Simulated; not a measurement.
**A point defect in Ga2O3: densities and their changes**

Supercell: a = 6.07 Å, b = 7.50 Å, c = 9.49 Å, α = 91.10°, β = 99.20°, γ = 101.68°.

These are results of DFT PBE, scalar-relativistic, plane waves, PAW, not measurements.

Core electrons are frozen (PAW), so the maps are meaningful between the atoms, not at the nuclei.

### 1. The defect

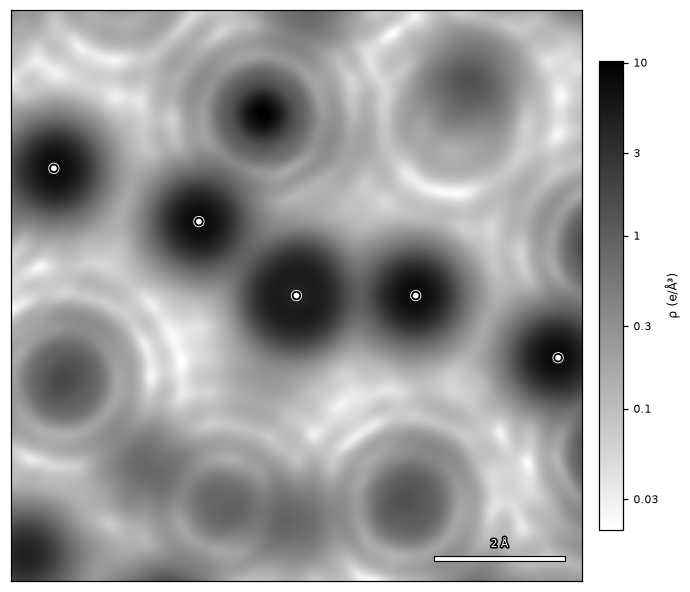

A point defect in Ga2O3, in a 40-site supercell (relaxed): valence pseudo-density, on a plane through the defect site (centre) and two of its neighbours; periodic copies of the defect may show near the edges. Circles mark nuclei.

Host space group C2/m; k mesh 2×2×1, Gaussian smearing of 0.05 eV; spin-polarised. Periodic copies of the defect are only 6.1 Å apart, so its states may overlap. The defect started at one place with small seeded moments; other sites and spin states weren't tried.

Q: Which defect is it: interstitial H, interstitial Li or Nb on a gallium site?

A: Nb on a gallium site: the site holds an atom whose density differs from that of its host twins. Counted by group (filled d shells left out), the cell holds 2 valence electrons more than the perfect one.

### 2. Spin

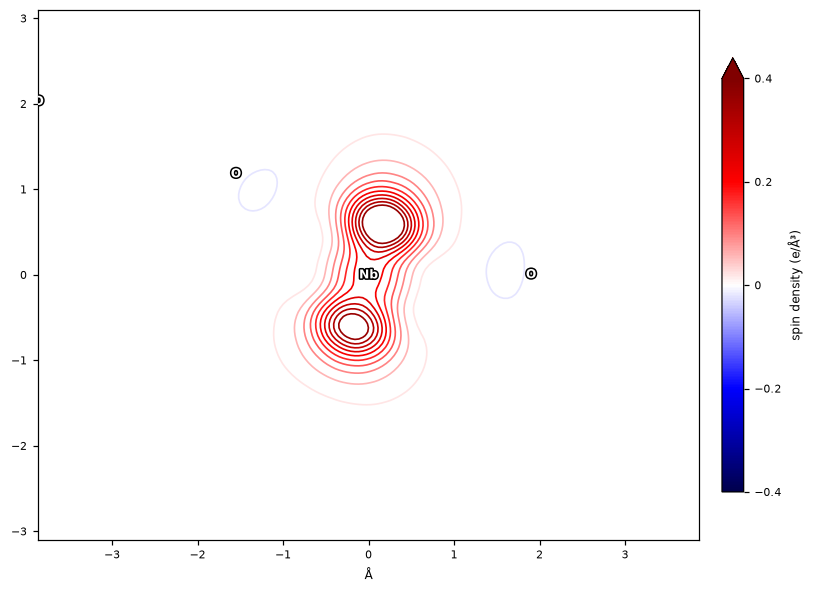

Nb on a gallium site in Ga2O3 (40-site supercell, relaxed). Spin density (up less down): a map on a plane through the defect site (centre) and two of its neighbours; periodic copies of the defect may show near the edges.

Q: How large is the moment, and where does it sit?

A: The supercell carries 1.5 μB, not a whole number, so levels are partly filled under the smearing.
The unpaired spin is localised: about 90 % of it stands above the even share that like atoms far from the site hold, and about 85 % lies on the five atoms within 2.1 Å of the site, out of 40. The largest shares are on the Nb atom at the site (70 %) and two O atoms 2.0 Å from the site (10 % together).
Shares are sums over atomic cells sized by the Bader volumes, so neighbours' cells catch the tails of the central atom's orbitals, and their own moments can be near zero or opposite.
The cell has no gap at its Fermi level, so the moment rests on partly filled levels; PBE's spreading of carriers and the small cell can cause this, and an isolated defect may keep a whole moment.

### 3. States near the Fermi level

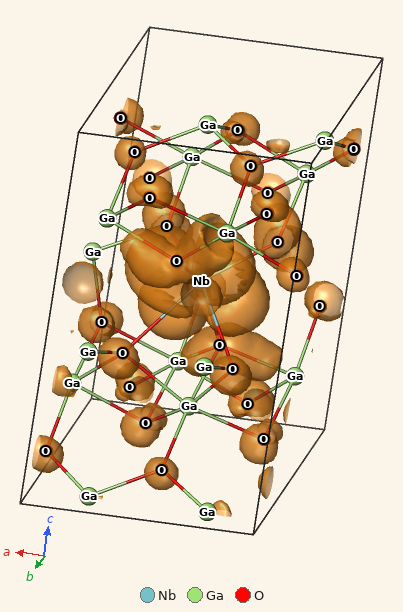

Nb on a gallium site in Ga2O3 (40-site supercell, relaxed). Density of the Kohn–Sham states between −0.25 and +0.25 eV from the Fermi level, scaled to one electron: orange surface at 0.005 1/Å³, in the supercell (defect at the centre) seen at an oblique angle.

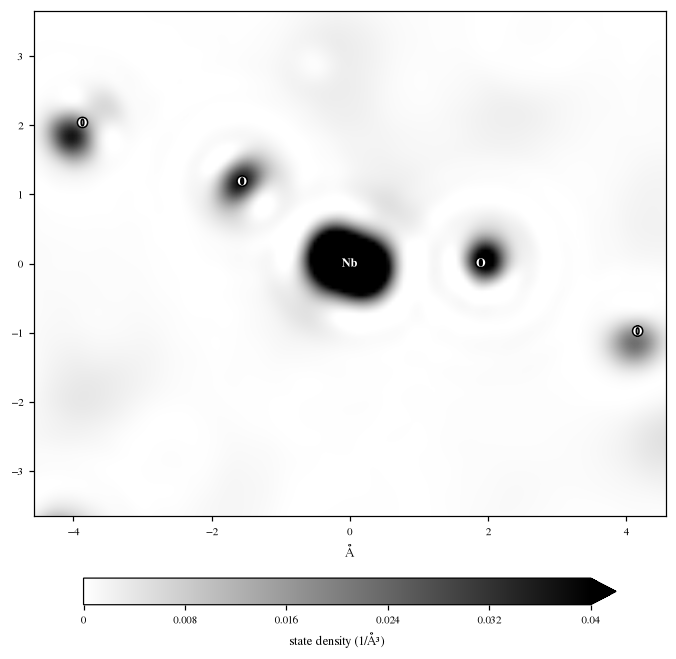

Second picture: a map on a plane through the defect site (centre) and two of its neighbours; periodic copies of the defect may show near the edges.

Q: Describe this state.

A: The summed density of these states is partly localised: about 55 % of it stands above the even share that like atoms far from the site hold, and about 60 % lies on the five atoms within 2.1 Å of the site, out of 40. The largest shares are on the Nb atom at the site (40 %), two O atoms 1.9 Å from the site (10 % together) and one O atom 2.0 Å from the site (under 10 %).
- Shares are sums over atomic cells sized by the Bader volumes.
- Projected on a minimal set of atomic orbitals, a measure other than the cells, its character is Nb 4d (50 %), O 2p (20 %) and Ga 4s (15 %).
- The window holds 1.5 one-electron states a cell.
- The perfect supercell's gap on this k mesh is 2.4 eV (semilocal functionals narrow gaps, and a coarse mesh can miss the band edges).

### 4. Changing the charge

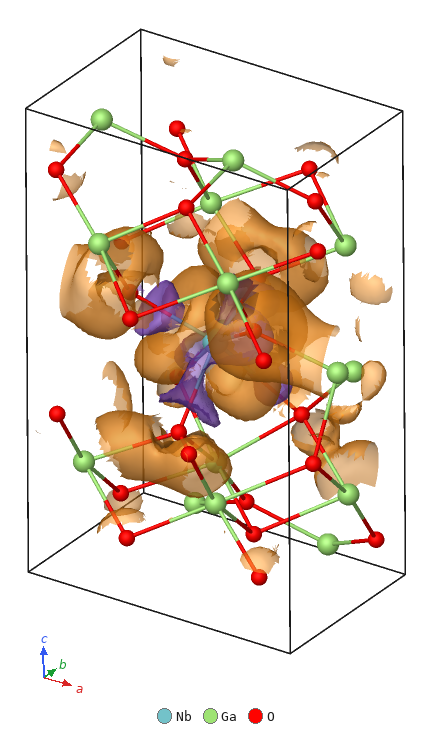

Nb on a gallium site in Ga2O3 (40-site supercell, charge +1 at the neutral defect's positions). Change of density from the neutral defect, for each electron removed, positive where density is lost: orange surfaces at +0.005 and purple ones at −0.005 1/Å³, in the supercell (defect at the centre) seen slightly off an axis (the regions close to the nuclei are left out). Cores are masked to 1.0 Å (Nb), 0.8 Å (Ga) and 0.6 Å (O).

Host space group C2/m; k mesh 2×2×1, Gaussian smearing of 0.05 eV; spin-polarised; the charge is compensated by a uniform background, with no correction for the cell's size. The Nb atom has relaxed 0.4 Å away from where it was put; distances are from its end position. Periodic copies of the defect are only 6.1 Å apart, so its states may overlap. The defect started at one place with small seeded moments; other sites and spin states weren't tried.

Q: Where does the charge come from or go?

A: The map is the change of the whole density, so it holds the host's screening as well as the carrier: about 20 % of it stands above the even share that like atoms far from the site hold, and about 35 % lies on the five atoms within 2.1 Å of the site, out of 40. The largest shares are on the Nb atom at the site (15 %) and one O atom 2.0 Å from the site (under 10 %).
- Shares are sums over atomic cells sized by the Bader volumes.
- The moment goes from 1.5 to 0.8 μB; a value that isn't whole means levels partly filled under the smearing.
- The charged cell has no gap at its Fermi level and the moment changes by less than the charge: the charge is exchanged largely with partly filled bands or levels, so in this small cell it isn't a clean charge state of the defect, whatever the isolated defect does.
- The neutral cell has no gap at its Fermi level: its highest electrons sit in a partly filled band, so moments needn't be whole; PBE's narrow gaps, its spreading of carriers and the small cell can add to this.

Run times: 9.1 min (neutral defect), 11 s (perfect supercell), 43 s (state densities) and 3.6 min (charged defect), on 4 threads of Intel(R) Xeon(R) Platinum 8259CL CPU @ 2.50GHz (Skylake/Cascade Lake), on a shared host.
